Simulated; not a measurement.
Cell and atoms:

```
CELL_PARAMETERS angstrom
3.11025 0.00000 0.00000
0.00000 3.11025 0.00000
0.00000 0.00000 2.86783
ATOMIC_POSITIONS crystal
Al 0.00000 0.00000 0.00000
Ru 0.50000 0.50000 0.50000
```

Before looking at a picture, describe the arrangement of atoms.

Answer. The formula is AlRu. The structure has P4/mmm (No. 123) symmetry and a primitive tetragonal lattice. One cell contains 1 Al, 1 Ru, 2 atoms in all. Al is linked to eight Ru and two Al (2.63 Å to Ru, 2.87 Å to Al). Ru is coordinated by eight Al and two Ru (2.63 Å to Al, 2.87 Å to Ru). Some metal-metal contacts may not be counted. The bonds build a three-dimensional framework.

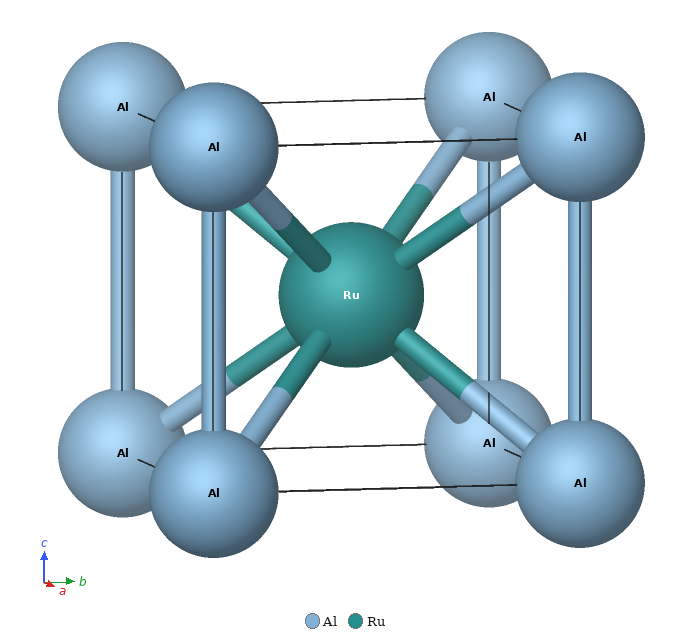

The image is a ball-and-stick drawing of a crystal, viewed slightly off an axis. The parallelepiped is the conventional unit cell.

Starting structure: a structure listed in the Materials Project. It was relaxed with DFT PBEsol, scalar-relativistic, plane waves, PAW under a constraint or pressure on the cell, so some stress remains.

At this level of theory the cell isn't at rest (stretched, at -9 GPa), so its distances can differ from those at equilibrium, the more so the softer the solid.

Run time: the PBEsol cell relaxation behind this (2 atoms in its input) took 65 s of wall time on one thread of Arm Neoverse V1, with a peak memory of 0.49 GiB. Command: `dft run input.yaml --threads 1 --pin off --max-ram 2560MiB --backend cpu --events-out ev --progress --plain --runs-dir out`. The host was shared, and the program was a development build.
